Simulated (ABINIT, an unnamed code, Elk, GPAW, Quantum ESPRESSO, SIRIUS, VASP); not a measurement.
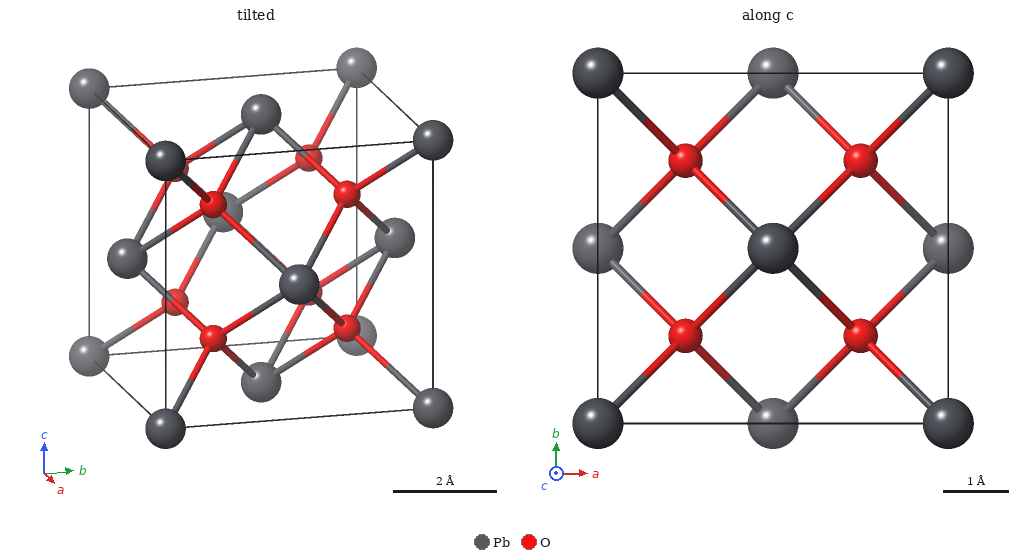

PbO₂, fluorite (CaF₂ type), space group Fm-3m (No. 225), a = 5.404 Å, b = 5.404 Å, c = 5.404 Å, α = 90.00°, β = 90.00°, γ = 90.00° (13.15 Å³/atom). Figure: ball-and-stick view slightly off an axis and along the c axis. One conventional unit cell is framed, with atoms on its boundary repeated. The cell is a structure listed in the Materials Project. It needn't be the stable form of this composition.

The cell was scaled uniformly, at fixed shape and fractional positions, in eight programs or potential sets. Alike in all runs: functional PBE; k mesh 9 × 9 × 9 on the run's cell of 3 atoms; occupations fermi-dirac, width 0.05 eV; no spin polarisation; no spin-orbit coupling.

Energies from VASP (PBE potentials, release 64 Pb_d, O):

| volume (Å³/atom) | E − E(lowest point) (meV/atom) |
| --- | --- |
| 12.362 | 26.99 |
| 12.625 | 12.48 |
| 12.888 | 3.70 |
| 13.151 | 0.00 |
| 13.414 | 0.79 |
| 13.677 | 5.59 |
| 13.940 | 13.91 |

Q: Fit a third-order Birch-Murnaghan equation of state to these points.

A: V0 = 13.23 Å³/atom (a0 = 5.415 Å), B0 = 133 GPa and B0′ = 5.0. V0 lies 0.6 % above the volume of the cell as given.

The same fit in all programs:

```tsv
program	V0 (Å³/atom)	a0 (Å)	B0 (GPa)	B0′
VASP (PBE potentials, release 64 Pb_d, O)	13.23	5.415	133	5.0
SIRIUS (PseudoDojo 0.4.1 standard)	13.27	5.420	132	5.0
Quantum ESPRESSO (SSSP 1.3 efficiency)	13.30	5.424	132	5.0
ABINIT (JTH PAW PBE v2.0)	13.22	5.413	134	5.1
Elk (all-electron)	?	?	?	?
unnamed-code LAPW (all-electron)	13.19	5.410	133	5.0
unnamed code (unnamed-code PAW soft_1)	13.19	5.410	133	5.0
GPAW (PAW data 1.2.1)	13.06	5.391	136	5.1
```

Q: What does Elk (all-electron) give?

A: V0 = 13.20 Å³/atom, a0 = 5.411 Å, B0 = 133 GPa and B0′ = 4.9. The other rows span 13.06 to 13.30 Å³/atom and 132 to 136 GPa.

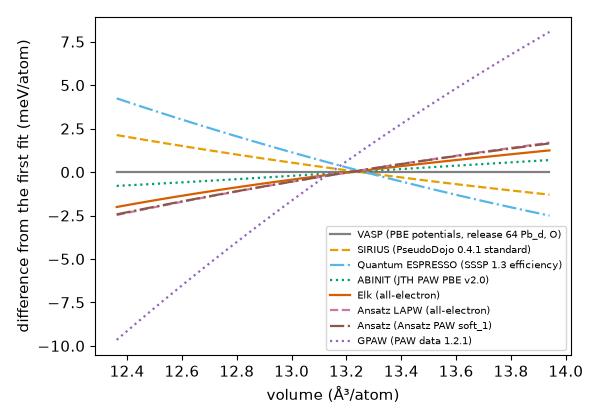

Each fitted curve, counted from its own minimum, less that of VASP (PBE potentials, release 64 Pb_d, O). With one functional throughout, the spread comes from potentials, basis sets and numerical settings; B0′ is uncertain by a few tenths over so narrow a range.

Caveat: spin-orbit coupling matters for Pb, in volumes and forces too.

Wall-clock times with 3 atoms in the input: PBE equation of state in the unnamed code (2 runs), 9.8 to 65 s each on 1 to 2 threads. They ran on various Arm Neoverse and Intel Xeon processors. The hosts were shared, and the unnamed code was a development build. The version of Quantum ESPRESSO was 7.5.
